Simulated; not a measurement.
Consider ThSi₂.

```yaml
crystal:
  lattice:
    - [4.12600, 0.00000, 0.00000]
    - [0.00000, 4.12600, 0.00000]
    - [0.00000, 0.00000, 14.34600]
  atoms:
    - { symbol: Th, position: [0.00000, 0.50000, 0.25000] }
    - { symbol: Th, position: [0.50000, 0.00000, 0.75000] }
    - { symbol: Th, position: [0.00000, 0.00000, 0.00000] }
    - { symbol: Th, position: [0.50000, 0.50000, 0.50000] }
    - { symbol: Si, position: [0.50000, 0.50000, 0.08350] }
    - { symbol: Si, position: [0.00000, 0.00000, 0.58350] }
    - { symbol: Si, position: [0.50000, 0.00000, 0.33350] }
    - { symbol: Si, position: [0.00000, 0.50000, 0.83350] }
    - { symbol: Si, position: [0.50000, 0.00000, 0.16650] }
    - { symbol: Si, position: [0.00000, 0.50000, 0.66650] }
    - { symbol: Si, position: [0.00000, 0.00000, 0.41650] }
    - { symbol: Si, position: [0.50000, 0.50000, 0.91650] }
```

Space group I4₁/amd.

Computed with Kohn-Sham DFT of a periodic cell, PBE, built-in PAW.

### Predict the valence pseudo-density and electron localisation function between the atoms.

Si–Si (2.40 Å): ρ is about 0.45 e/Å³ halfway; the ELF peaks at about 0.75 between the atoms.
Th–Si (3.15 Å): ρ is about 0.21 e/Å³ halfway; the ELF peaks at about 0.70 in the valence shell of Si, 0.9 Å from its nucleus, and drops to about 0.20 between the two atoms.

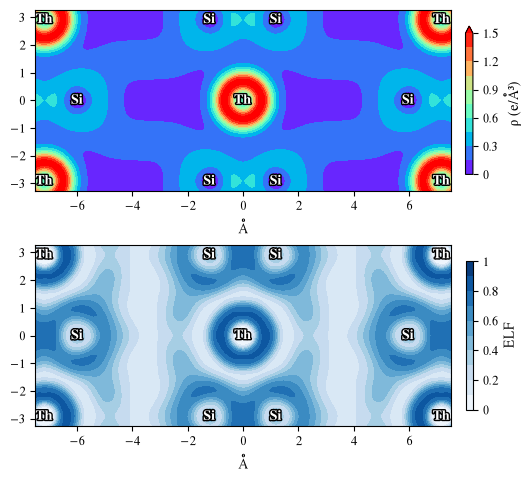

Computed valence pseudo-density and electron localisation function on the (110) plane of the conventional cell, in this order. 

Core electrons are frozen (PAW), and the valence fields are smoothed inside the atomic spheres.

Timing: the PBE single point behind this (6 atoms in its input) took 13 s (wall time) on 2 threads of Arm Neoverse V1, with a peak memory of 0.52 GiB. Launch command: `dft run input.yaml --threads 2 --pin off --max-ram 5120MiB --backend cpu --events-out ev --progress --plain --runs-dir out`. The host was shared with other jobs. The program was a development build.
